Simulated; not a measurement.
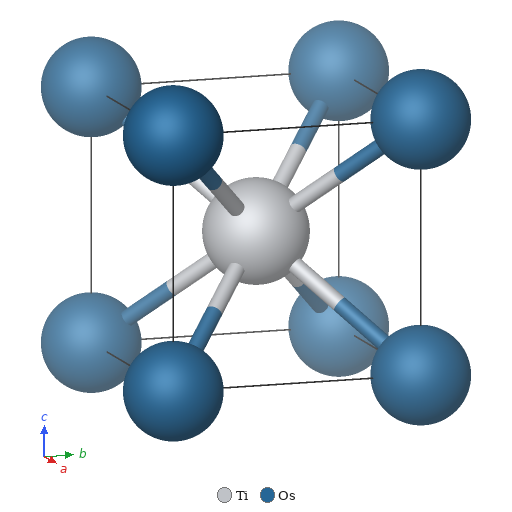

System: TiOs, space group Pm-3m (No. 221). The picture shows the cell.

Structure:
```xyz
2
Lattice="3.0800 0.0000 0.0000 0.0000 3.0800 0.0000 0.0000 0.0000 3.0800" Properties=species:S:1:pos:R:3 pbc="T T T"
Ti    1.5400    1.5400    1.5400
Os    0.0000    0.0000    0.0000
```

Computed with an electronic-structure code: biaxial strain in the xy plane and strain along z of a crystal, fractional coordinates fixed, by plane-wave density functional theory with PAW datasets, free energies less that of the undisturbed cell, pressure positive in compression. Level: r2SCAN, no spin polarisation.

- wave cutoff: 500 eV
- k mesh: 16×16×16
- occupations: Gaussian
- smearing width: 0.15 eV
- k shift: (0, 0, 0) (mesh steps)
- start: as given

Describe the result: the map of the energy change and pressure over strain zz and strain xx = yy. The grid: strain zz −0.05, −0.025, 0, 0.025, 0.05 ; strain xx = yy −0.05, −0.025, 0, 0.025, 0.05.

At the origin the energy is lower than all eight neighbouring grid points, so a minimum lies at or close to the given structure. The energy change is least, 0 meV/atom, at strain zz of 0 and strain xx = yy of 0, and largest, 320 meV/atom, at strain zz of −0.05 and strain xx = yy of −0.05. Near the origin the softest direction lies along strain zz, turned by about 18° so that strain xx = yy takes the opposite sign; the curvature across the valley is 3.4 times that along it. The pressure is least, −27.93 GPa, at strain zz of 0.05 and strain xx = yy of 0.05, and largest, 56.01 GPa, at strain zz of −0.05 and strain xx = yy of −0.05.

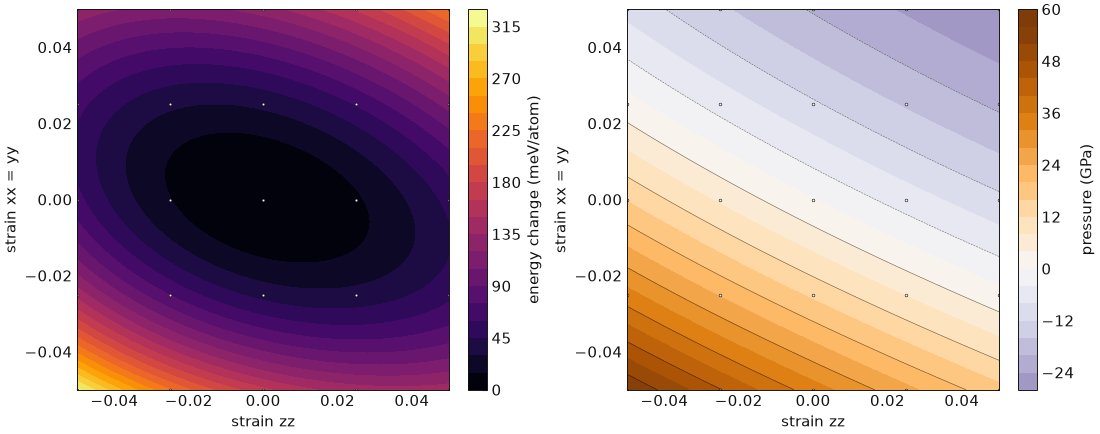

Note: reference crystal is not relaxed.

Run times: 25 of the runs behind this (r2SCAN single point; inputs of 2 atoms) took 4 to 18 s of wall time each (median 15 s), on one thread of Arm Neoverse V1 or virtual AMD Turin (Zen 5). Launch command: `dft run input.yaml --threads 1 --pin off --max-ram 2560MiB --backend cpu --events-out ev --progress --plain --runs-dir out`. The hosts were shared with other jobs. The program was a development build.
